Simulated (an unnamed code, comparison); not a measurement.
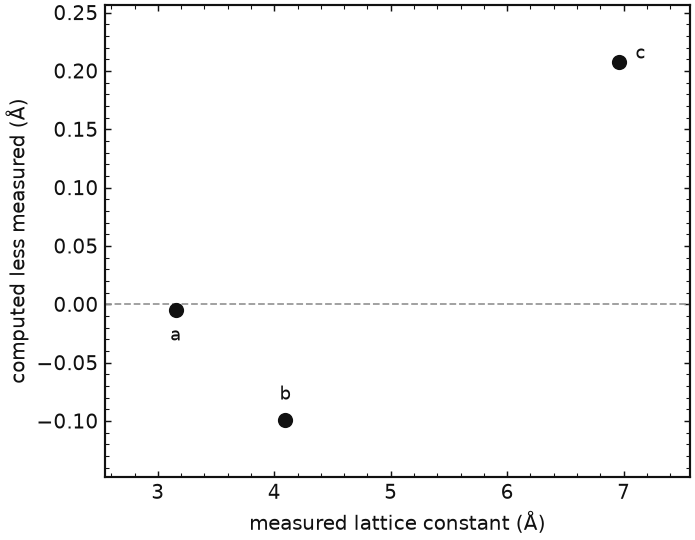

Plotted: comparison of calculated and measured values of the lattice constant for CuTe (vulcanite, orthorhombic Pmmn), space group Pmmn (No. 59). The deviations are plotted against the measured values.

Calculation (unnamed code): density functional and related methods for the ideal system with static nuclei, beside a published experiment.

```
    setting         value
     method  r2SCAN+rVV10
wave cutoff        500 eV
     k mesh         8x6x4
```

The measurement: bulk crystal.

**How well does the calculation follow the measurement?**

The mean deviation, computed less measured, is 0.034 Å and the mean absolute deviation 0.104 Å.

**Which value is missed most?**

The largest miss is that of c: 7.170 computed against 6.962 Å measured.

Note: measured value quoted from an earlier experiment; about the measurement of a: experimental structure quoted as calculation input; source and measurement temperature not stated; same quantity of the same Pmmn normal phase, same axis setting; the paper quotes it as an experimental value, temperature not stated; about the measurement of b: experimental structure quoted as calculation input; source and measurement temperature not stated; same quantity of the same Pmmn normal phase, same axis setting; the paper quotes it as an experimental value, temperature not stated; about the measurement of c: experimental structure quoted as calculation input; source and measurement temperature not stated; same quantity of the same Pmmn normal phase, along the layer stacking; the paper quotes it as an experimental value, temperature not stated.

Notes kept with the whole set of runs made for this paper; some concern runs or levels that aren't shown here:
- Cells, moduli and phonons were computed without spin-orbit coupling.
- The levels differ in their occupations: smearing of 0.1 eV for LDA, PBE+D3(BJ); smearing of 0.02 eV for r2SCAN+rVV10.

The computed values:

```csv
value,computed lattice constant (Å),measured
a,3.148,3.154
b,3.994,4.093
c,7.170,6.962
```

Wall-clock times with 4 atoms in the input, where recorded: PBE+D3(BJ) single point, 8.7 s on one thread; r2SCAN+rVV10 relaxation, 72 s on 2 threads; PBE+D3(BJ) cell relaxation, 5.6 min on one thread; LDA cell relaxation, 6.4 min on one thread. They ran on Arm Neoverse V1 (where recorded). Launch command of the longest: `dft run input.yaml --threads 1 --pin off --max-ram 2560MiB --backend cpu --events-out ev --progress --plain --runs-dir out`. Each time covers all that its run computed. Some hosts were shared, so the times are rough. The unnamed code was a development build.
